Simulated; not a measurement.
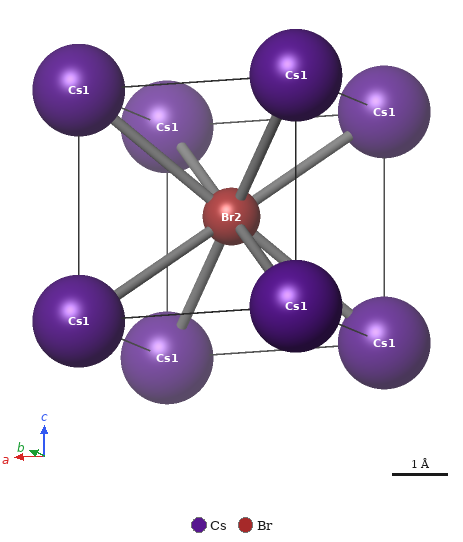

**Figure 1.** The input geometry (ball-and-stick view of the cell of the calculation, seen at an oblique angle; atoms are numbered from 1 in the order of the input). An atom can appear more than once, as a periodic image. Near neighbours in the periodic cell (some may lie outside the picture): Cs has 8 Br at 3.74 Å; Br has 8 Cs at 3.74 Å.

**Single-point calculation, with input and output: CsBr**

- system: CsBr (2 atoms in the cell)
- method: DFT, PBEsol, plane waves, PAW, no spin polarisation

The structure derives from an entry of the Crystallography Open Database. The geometry comes from this level: r2SCAN. It belongs to a series of runs on one base structure; here: drawn settings. Figures and captions count atoms from 1; the log counts them from 0 in places.

The input
```yaml
crystal:
  lattice:
    - [4.3196005605, 0.0, 0.0]
    - [0.0, 4.3196005605, 0.0]
    - [0.0, 0.0, 4.3196005605]
  atoms:
    - { symbol: Cs, position: [0.0, 0.0, 0.0] }
    - { symbol: Br, position: [0.5, 0.5, 0.5] }
kpoints:
  mp_grid: { grid: [4, 4, 4] }
hamiltonian:
  xc: pbesol
scf:
  occupations: { method: fixed }
output:
  optics:
    e_range: [2, 30]
    de: 0.2
    sigma: 0.25
    scissors: 1.0
    scheme: gaussian
    bands: auto
    kdotp_interpolation: "off"
  write_density: true
  write_potential: true
  elf: true
  volumetric_format: npy
```

Launched with:
```bash
dft run input.yaml --threads 4 --pin off --max-ram 3686MiB --backend cpu --events-out ev --progress --plain --runs-dir out
```

The program's output
```
Engine: dft, aarch64-unknown-linux-gnu
Pseudopotentials: kind: paw
Pseudopotential: Cs, paw, valence charge 9, recommended cutoff 420 eV (normal), Cs.paw
Pseudopotential: Br, paw, valence charge 7, recommended cutoff 420 eV (normal), Br.paw
Functional definition: PBEsol
  exchange = pbesol_x
  correlation = pbesol_c
Crystal: 2 atoms, lattice volume = 80.599 Å³
Basis set: ecut = 420 eV, 1575 PW (Γ)
Bands: 12, of which v1, the nominal top of the filled ones, is band 8 counted from 1 (7 counted from 0)
Symmetry: 48 space group operations
Space group: Pm-3m (ITA 221), of the structure as read, at distance tolerance 4.3e-5 Å
k-points: 10 of 64
Non-local potential: Cs, projectors of the file, l = 0: 3, l = 1: 2, l = 2: 2, l = 3: 2
Non-local potential: Br, projectors of the file, l = 0: 2, l = 1: 2, l = 2: 2
PAW form: soft (Blöchl's): semilocal exchange-correlation on the pseudo side does not see the compensation charge
PAW frozen core: Cs, regenerated for the run's functional, and the local potential with it (the file was generated under x = pbe(κ = 0.804, μ = 0.2195149727645171), c = pbe(β = 0.06672455060314922))
PAW frozen core: Br, regenerated for the run's functional, and the local potential with it (the file was generated under x = pbe(κ = 0.804, μ = 0.2195149727645171), c = pbe(β = 0.06672455060314922))
PAW one-centre angular grid: Cs, 194 points (default); XC on 64 Gauss nodes
PAW one-centre angular grid: Br, 110 points (default); XC on 64 Gauss nodes
Initial density: superposition of atomic densities (neutral atoms: chi_scale 0, normalization atom), corrected by the library's trained network
Initial wavefunctions: pseudopotential atomic-orbital guess
Functional: x = pbesol(κ = 0.804, μ = 0.12345679012345678), c = pbesol(β = 0.046)
SCF iter   1: F=—  HF=-8325.819399 eV  |F-HF|=—  |Δ(HF+E_count)|=         —  Δρ=1.76e-3  dr2=4.29e-3  ethr=1.77e-3  ⟨swp⟩=5.8  Hψ=680  notcnv=0  defer=17
preconditioner: auto → Resta (q_TF=auto, 2.084 Å⁻¹)  ε∞=2.8  [insulator: Δε(μ)=4.219 eV  Ē_g=11.578 eV  n_scr=18 (ndim 8)  ℏωp=15.5 eV  f_vac=0.000  ε∞_Penn≈2.8]
SCF iter   2: F=—  HF=-8325.819161 eV  |F-HF|=—  |Δ(HF+E_count)|=   2.38e-4  Δρ=8.98e-4  dr2=8.81e-4  ethr=2.68e-5  ⟨swp⟩=2.5  Hψ=288  notcnv=0  defer=17
SCF iter   3: F=—  HF=-8325.819416 eV  |F-HF|=—  |Δ(HF+E_count)|=   2.55e-4  Δρ=2.17e-4  dr2=3.97e-5  ethr=5.50e-6  ⟨swp⟩=2.2  Hψ=186  notcnv=0  defer=17
SCF iter   4: F=—  HF=-8325.819461 eV  |F-HF|=—  |Δ(HF+E_count)|=   4.51e-5  Δρ=2.82e-5  dr2=3.98e-7  ethr=2.48e-7  ⟨swp⟩=2.1  Hψ=211  notcnv=0  defer=14
SCF iter   5: F=—  HF=-8325.819458 eV  |F-HF|=—  |Δ(HF+E_count)|=   2.85e-6  Δρ=6.54e-6  dr2=2.86e-8  ethr=2.49e-9  ⟨swp⟩=2.1  Hψ=200  notcnv=0  defer=1
SCF iter   6: F=—  HF=-8325.819458 eV  |F-HF|=—  |Δ(HF+E_count)|=   8.44e-8  Δρ=1.13e-6  dr2=8.37e-10  ethr=1.79e-10  ⟨swp⟩=2.0  Hψ=189  notcnv=0  defer=1
SCF iter   7: F=-8325.819458 eV  HF=-8325.819458 eV  |F-HF|=3.09e-11  |Δ(HF+E_count)|=  8.89e-10  Δρ=1.15e-7  dr2=8.51e-12  ethr=1.00e-12  ⟨swp⟩=5.0  Hψ=740  notcnv=0
SCF 1 converged in 7 iterations: F = -8325.819458 eV  dr2 = 8.51e-12
  greatest PAW one-centre occupation: 0.926 electrons in one spin orbital (limit 2), on the Cs atom at site 0 (counted from 0), in its partial waves of l = 0
NSCF: frozen V_eff on 10 k-points
output.optics: what the bands over the 45 summed would add to eps1, eps2 and the energy-loss function is held between a lower and an upper bound (8 Lanczos steps). eps1, eps2 and their loss function (loss_summed_bands) are given on every row as the summed bands alone make them. Along an axis, on a row where the two bounds hold the loss function to about 1 % of the greater of itself and 0.5 % of |1/eps|, its cell (loss_completed) is given, with the completed eps1 and eps2 that it is formed of (a cell that is left empty reads nan in the table and null in the record). The two bounds hold it so along every axis on 122 of the 131 rows up to 28.000 eV; on the other 9, the lowest at 26.400 eV, those cells are left empty along some axis; the steps ended with no reported row up to 23.600 eV left empty. On the 10 rows over 28.000 eV nothing is bounded, since the transitions into the bands left out begin about there (or, of a sum inside the cells of its k-points, the levels that a coarse mesh gives there end: a denser output.optics.nscf_kmesh lifts that): those cells are left empty. Raising spectra_wanted_up_to in output.optics.bands (a deck at auto types it in the place of auto) sums more bands, as far as basis.ecutwfc holds them, which as a rule lifts that energy. Under auto the run first worked up to 21.508 eV and, since the loss function's greatest value, with its upper flank down to half of it, did not stand under that energy, then up to 23.600 eV. The run works to bound the rows up to 23.600 eV and no higher ones: a peak of the loss function over that energy may be left empty with no warning. To have the run work for it, set output.optics.bands.spectra_wanted_up_to to a higher energy. perfect_screening_sum, loss_f_sum_n_eff and, beside carriers, perfect_screening_limit are those of loss_summed_bands: over the bounded function the two sums would run over rows that are not all bounded, and lack what the bands left out lay past the top of the energy grid. Bounded is said of the bands left out alone, which are those that the basis at basis.ecutwfc holds: it says nothing of that cutoff, of the k-point mesh, of what the sum inside its cells errs by (eps2_relative_error), of the factors of all_electron_strengths, nor of how far the SCF is converged
SCF converged after 7 iterations
Free energy (F): -8325.819458 eV
Harris-Foulkes:  -8325.819458 eV  (|F-HF|=3.09e-11)
Internal energy: -8325.819458 eV  (E = F + TS)
E sigma→0 (E₀):  -8325.819458 eV
Fermi energy:    2.790083 eV
--- Per-component energies (eV) ---
  E_band       = -61.838412
  E_kinetic    = 276.332329
  E_local      = -423.412768  (includes V_loc(G=0)·N_el)
  E_nonlocal   = 101.589978
  E_hartree    = 124.106627
  E_xc         = -435.169074
  E_vxc        = -231.221867  (∫ρ·V_xc dr)
  E_paw        = -7186.295501  (= ΣΔE_a)
  E_vpaw       = -33.339329  (= ΣTr[D̂ρ^β])
  E_aug_tail   = -0.000002  (compensation charges beyond the density's cutoff)
  E_ewald      = -783.207478
  E_core_change = 0.236430  (= ΣΔE_core)
  E_smearing   = -0.000000  (= −TS)
  E_closure    = 0.000000  (closes the sum)
  Σ components = -8325.819458   (vs F -8325.819458, Δ=0.00e0)
--- Band table (eV; the first three rows and the last of 10) ---
  k-point 0: bands = ["-16.9850", "-9.5649", "-3.5673", "-3.5673", "-3.5673", "2.7852", "2.7852", "2.7852", "7.0389", "7.6307", "7.6307", "11.8347"]
  k-point 1: bands = ["-16.9605", "-9.5701", "-3.7679", "-3.5175", "-3.5175", "2.0375", "2.6905", "2.6905", "8.0109", "8.3341", "8.8442", "11.5560"]
  k-point 2: bands = ["-16.9356", "-9.5772", "-3.9450", "-3.4663", "-3.4663", "1.4771", "2.5913", "2.5913", "8.6365", "9.8909", "10.2684", "10.8023"]
  k-point 9: bands = ["-16.8529", "-9.3931", "-3.9579", "-3.9579", "-3.9579", "1.6413", "1.6413", "1.6413", "10.9525", "10.9525", "10.9525", "11.6943"]
```

File rho_z.tsv
```
# z_ang	rho[e/angstrom^3]
# format = dft-planar-average/11
# lattice	4.319600560	0.000000000	0.000000000
# lattice	0.000000000	4.319600560	0.000000000
# lattice	0.000000000	0.000000000	4.319600560
# sites	2
# site	55	0.000000000	0.000000000	0.000000000
# site	35	2.159800280	2.159800280	2.159800280
0.000000	2.400834e-1
0.143987	2.406094e-1
0.287973	2.401981e-1
0.431960	2.337480e-1
0.575947	2.165123e-1
0.719933	1.891828e-1
0.863920	1.595386e-1
1.007907	1.381489e-1
1.151893	1.325883e-1
1.295880	1.446732e-1
1.439867	1.699674e-1
1.583854	1.984814e-1
1.727840	2.194203e-1
1.871827	2.287652e-1
2.015814	2.305817e-1
2.159800	2.304788e-1
2.303787	2.305817e-1
2.447774	2.287652e-1
2.591760	2.194203e-1
2.735747	1.984814e-1
2.879734	1.699674e-1
3.023720	1.446732e-1
3.167707	1.325883e-1
3.311694	1.381489e-1
3.455680	1.595386e-1
3.599667	1.891828e-1
3.743654	2.165123e-1
3.887641	2.337480e-1
4.031627	2.401981e-1
4.175614	2.406094e-1
```

File v_z.tsv
```
# z_ang	v_es[eV]	v_tot[eV]
# format = dft-planar-average/11
# xc	pbesol
# density_cutoff_ev	1680
# datasets	Cs=:simpson_from_first_knot:soft:shift=-1117510	Br=:simpson_from_first_knot:soft:shift=-391250
# lattice	4.319600560	0.000000000	0.000000000
# lattice	0.000000000	4.319600560	0.000000000
# lattice	0.000000000	0.000000000	4.319600560
# sites	2
# site	55	0.000000000	0.000000000	0.000000000
# site	35	2.159800280	2.159800280	2.159800280
0.000000	7.785398e-1	-8.267989e0
0.143987	8.702652e-1	-8.033393e0
0.287973	1.150466e0	-7.548308e0
0.431960	1.631257e0	-6.869221e0
0.575947	2.338039e0	-5.914733e0
0.719933	3.274332e0	-4.743006e0
0.863920	4.362196e0	-3.465320e0
1.007907	5.368968e0	-2.337390e0
1.151893	6.012528e0	-1.649938e0
1.295880	6.031375e0	-1.675210e0
1.439867	5.251311e0	-2.577437e0
1.583854	3.861412e0	-4.165365e0
1.727840	2.344760e0	-6.009979e0
1.871827	1.107352e0	-7.612630e0
2.015814	3.298460e-1	-8.759804e0
2.159800	6.710994e-2	-9.246389e0
2.303787	3.298460e-1	-8.759804e0
2.447774	1.107352e0	-7.612630e0
2.591760	2.344760e0	-6.009979e0
2.735747	3.861412e0	-4.165365e0
2.879734	5.251311e0	-2.577437e0
3.023720	6.031375e0	-1.675210e0
3.167707	6.012528e0	-1.649938e0
3.311694	5.368968e0	-2.337390e0
3.455680	4.362196e0	-3.465320e0
3.599667	3.274332e0	-4.743006e0
3.743654	2.338039e0	-5.914733e0
3.887641	1.631257e0	-6.869221e0
4.031627	1.150466e0	-7.548308e0
4.175614	8.702652e-1	-8.033393e0
```

File optics_head.txt
```
# E[eV]	eps2_xx	eps2_yy	eps2_zz	eps2_xy	eps2_xz	eps2_yz	eps1_xx	eps1_yy	eps1_zz	eps1_xy	eps1_xz	eps1_yz	loss_summed_bands_xx	loss_summed_bands_yy	loss_summed_bands_zz	eps1_completed_xx	eps1_completed_yy	eps1_completed_zz	eps2_completed_xx	eps2_completed_yy	eps2_completed_zz	loss_completed_xx	loss_co
# format = dft-optics/6
# eps_inf(xx yy zz) = 3.155954 3.155954 3.155954
# eps_inf_bands = all
# eps_inf_summed_bands(xx yy zz) = 3.147430 3.147430 3.147430
# eps_inf_completed(xx yy zz) = 3.155954 3.155954 3.155954
# k_sum = mesh_points (output.optics.kdotp_interpolation: off)
# eps_inf_relative_error = 0.0248
# f_sum_n_eff(xx yy zz) = 15.786551 15.786551 15.786551 of n_electrons = 16.000000
# f_sum_n_eff_momentum_only(xx yy zz) = 15.109378 15.109378 15.109378
# loss_f_sum_n_eff(xx yy zz) = 17.153894 17.153894 17.153894
# perfect_screening_sum(xx yy zz) = 0.682280 0.682280 0.682280
# perfect_screening_sum_on_rows(xx yy zz) = 0.681614 0.681614 0.681614
# the maxima of the summed bands' own loss function (the loss_summed_bands columns) are measured between the rows too: peak_sampling_summed_bands says what part of their heights the rows count for, and missed_extrema_summed_bands lists those of which they count for under four fifths, the half width
# peak_sampling_summed_bands_xx(least_part_sampled least_sampled_at_ev n_extrema n_missed) = 8.073324e-1 10.0865392693965 26 0
# peak_sampling_summed_bands_yy(least_part_sampled least_sampled_at_ev n_extrema n_missed) = 8.073324e-1 10.0865392693965 26 0
# peak_sampling_summed_bands_zz(least_part_sampled least_sampled_at_ev n_extrema n_missed) = 8.073324e-1 10.0865392693965 26 0
# peak_sampling_completed and missed_extrema_completed say the same of the loss function that is bounded in the bands left out (the loss_completed columns), of its maxima between two points that are bounded alone
# peak_sampling_completed_xx(least_part_sampled least_sampled_at_ev n_extrema n_missed) = 8.127608e-1 10.085437512855862 23 0
# peak_sampling_completed_yy(least_part_sampled least_sampled_at_ev n_extrema n_missed) = 8.127608e-1 10.08543751285586 23 0
# peak_sampling_completed_zz(least_part_sampled least_sampled_at_ev n_extrema n_missed) = 8.127608e-1 10.08543751285586 23 0
# n_bands = 45
# n_bands_set_by = photon_energy
# the loss_summed_bands columns' heights are not shown to be converged in n_bands (drawn for output.optics.bands)
# valid_up_to_ev = 28.063032
# least_direct_gap_ev = 4.253697e0 at k(fractional) = 0.000000 0.000000 0.000000, k_point = 0, channel = 0, bands = 7 8 (counted from 0)
# evaluated_top_ev = 52.400000
# all_electron_strengths = true
# band_completion = completed
# the eps1, eps2 and loss_summed_bands columns, and eps_inf_summed_bands or eps1_interband_at_0, are the summed bands' own on every row. eps_inf is eps_inf_completed where that is given along all three axes. loss_summed_bands is the loss function of that eps1 and eps2 (beside carriers the total's).
# response = whole
# tolerance = 0.01
# method = lanczos_chains
# lanczos_steps = 8
# chains_run = together
# ended_by = wanted_rows_settled
# boundable_up_to_ev = 28.063029
# wanted_up_to_ev = 23.600000
# the run works to bound the rows up to wanted_up_to_ev and no higher ones, so that a peak of the completed columns over that energy may read nan with no warning: a higher spectra_wanted_up_to under output.optics.bands (a deck at auto types it in the place of auto) has the run work for it too
# bound_at_0(xx yy zz) = bounded bounded bounded
# rows_by_bound_xx(bounded bounds_too_wide limited_by_band_error limited_by_mesh_spread above_boundable_range not_finite) = 122 9 0 0 10 0
# rows_by_bound_yy(bounded bounds_too_wide limited_by_band_error limited_by_mesh_spread above_boundable_range not_finite) = 122 9 0 0 10 0
# rows_by_bound_zz(bounded bounds_too_wide limited_by_band_error limited_by_mesh_spread above_boundable_range not_finite) = 122 9 0 0 10 0
# bounded_ranges_ev_xx = 2.000000-26.200000
# bounded_ranges_ev_yy = 2.000000-26.200000
# bounded_ranges_ev_zz = 2.000000-26.200000
```

Results in brief

| quantity | value |
| --- | --- |
| outcome | converged |
| space group (tolerance 0.01 Å) | Pm-3m (221) |
| electrons treated | 16 |
| free energy | −8325.8195 eV |
| Fermi energy | 2.790 eV |
| gap on the k-point mesh | 4.25 eV |
| hardware | 4 threads of Arm Neoverse V2, 24 GiB of memory available, shared host |
| wall time | 1.9 s (CPU time 5.5 s) |
| peak memory | 0.34 GiB |

Notes

Settings chosen away from the usual ones: drawn settings.
